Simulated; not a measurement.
System: GaP, space group F-43m (No. 216), 2 atoms in the cell.

```xyz
2
Lattice="0.0000 2.7192 2.7192 2.7192 0.0000 2.7192 2.7192 2.7192 0.0000" Properties=species:S:1:pos:R:3 pbc="T T T"
Ga    0.0000    0.0000    0.0000
P     4.0788    4.0788    4.0788
```

Level of theory: DFT PBEsol, scalar-relativistic, plane waves, PAW, no spin polarisation, 8×8×8 k mesh, 420 eV cutoff, Gaussian smearing of 0.01 eV.

What does the optical spectrum look like?

The smallest direct gap is 1.80 eV; Im ε reaches a twentieth of its peak at about 2.6 eV, so absorption builds up slowly above the gap. The most prominent peaks of Im ε lie at 4.4 eV (44). All three diagonal components agree, so the response is isotropic. It absorbs visible light at this level: direct transitions start within the visible range (semilocal gaps are too small, so the true onset lies higher).

Independent particles: no excitons or local fields. Re ε holds only the bands summed; completed, the static electronic values are 11.25.

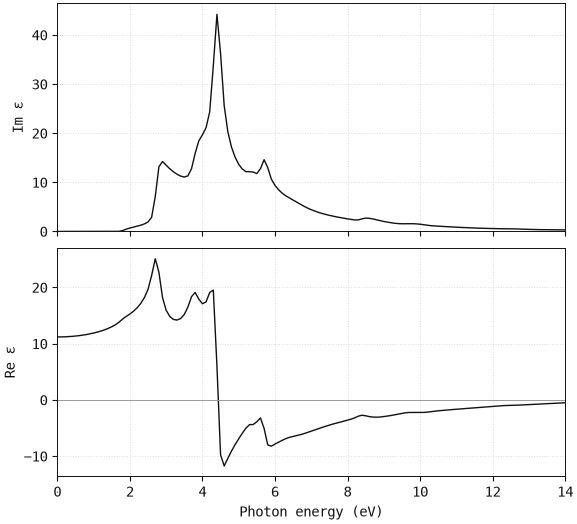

Imaginary and real parts of the dielectric function from interband transitions, 14×14×14 mesh, 0.1 eV broadening.

Timing: the PBEsol single point behind this (2 atoms in its input) needed 14 s (wall time) on one thread of Intel Xeon 6975P-C (Granite Rapids), with a peak memory of 0.68 GiB. Command: `dft run input.yaml --threads 1 --pin off --max-ram 3072MiB --backend cpu --events-out ev --progress --plain --runs-dir out`. The host was shared, and the program was a development build.
